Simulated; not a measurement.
Consider this structure.

```yaml
crystal:
  lattice:
    - [8.14519, 0.00000, 0.00000]
    - [0.00000, 8.61958, 0.00000]
    - [0.00000, 0.00000, 4.81403]
  atoms:
    - { symbol: Si, position: [0.93698, 0.33687, 0.99542] }
    - { symbol: Si, position: [0.43698, 0.16313, 0.49542] }
    - { symbol: Si, position: [0.56302, 0.33687, 0.99542] }
    - { symbol: Si, position: [0.06302, 0.16313, 0.49542] }
    - { symbol: O, position: [0.00000, 0.00000, 0.37020] }
    - { symbol: O, position: [0.55221, 0.20745, 0.75522] }
    - { symbol: O, position: [0.25000, 0.15128, 0.60151] }
    - { symbol: O, position: [0.44779, 0.29255, 0.25522] }
    - { symbol: O, position: [0.75000, 0.34872, 0.10151] }
    - { symbol: O, position: [0.05221, 0.29255, 0.25522] }
    - { symbol: O, position: [0.50000, 0.00000, 0.37020] }
    - { symbol: O, position: [0.94779, 0.20745, 0.75522] }
    - { symbol: Si, position: [0.93698, 0.83687, 0.49542] }
    - { symbol: Si, position: [0.43698, 0.66313, 0.99542] }
    - { symbol: Si, position: [0.56302, 0.83687, 0.49542] }
    - { symbol: Si, position: [0.06302, 0.66313, 0.99542] }
    - { symbol: O, position: [0.00000, 0.50000, 0.87020] }
    - { symbol: O, position: [0.55221, 0.70745, 0.25522] }
    - { symbol: O, position: [0.25000, 0.65128, 0.10151] }
    - { symbol: O, position: [0.44779, 0.79255, 0.75522] }
    - { symbol: O, position: [0.75000, 0.84872, 0.60151] }
    - { symbol: O, position: [0.05221, 0.79255, 0.75522] }
    - { symbol: O, position: [0.50000, 0.50000, 0.87020] }
    - { symbol: O, position: [0.94779, 0.70745, 0.25522] }
```

### Describe what this structure looks like.

Chemical formula SiO₂. It belongs to space group Ama2 (No. 40) and has a base-centred orthorhombic lattice. The cell holds 24 atoms (8 Si, 16 O), Z = 8. Each Si has four O in a tetrahedral arrangement at 1.61 Å. The neighbours of O are two Si in a bent arrangement at 1.61 Å. The bonds build a three-dimensional framework.

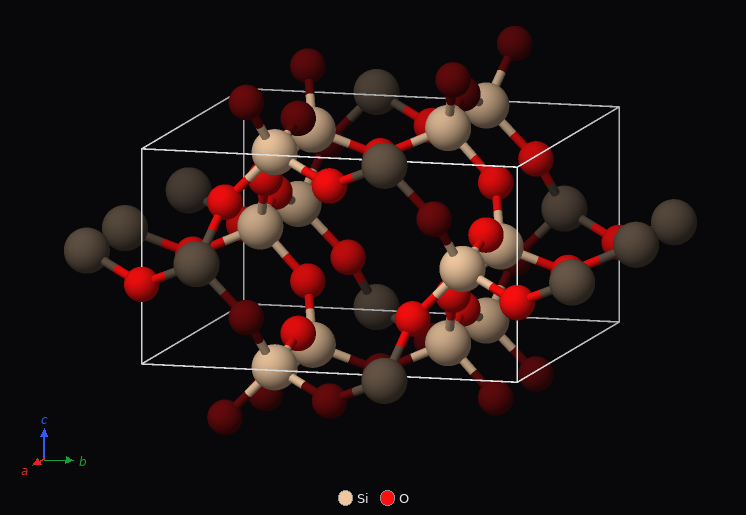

Ball-and-stick drawing of the structure, looking slightly off an axis. The edges of the conventional unit cell are marked. The bonded neighbours beyond the faces are included, in fainter colours. Colours: silicon light orange, oxygen red.

The structure was taken from a structure listed in the Materials Project. It was relaxed with DFT r2SCAN, scalar-relativistic, plane waves, PAW under a constraint or pressure on the cell, so some stress remains.

A run of the calculation behind this (12 atoms in its input) took 4.9 min (wall time) on 2 threads of Intel Xeon Platinum 8175M (Skylake/Cascade Lake), with a peak memory of 0.97 GiB. Launch command: `dft run input.yaml --threads 2 --pin off --max-ram 5120MiB --backend cpu --events-out ev --progress --plain --runs-dir out`. The host was shared, and the program was a development build.
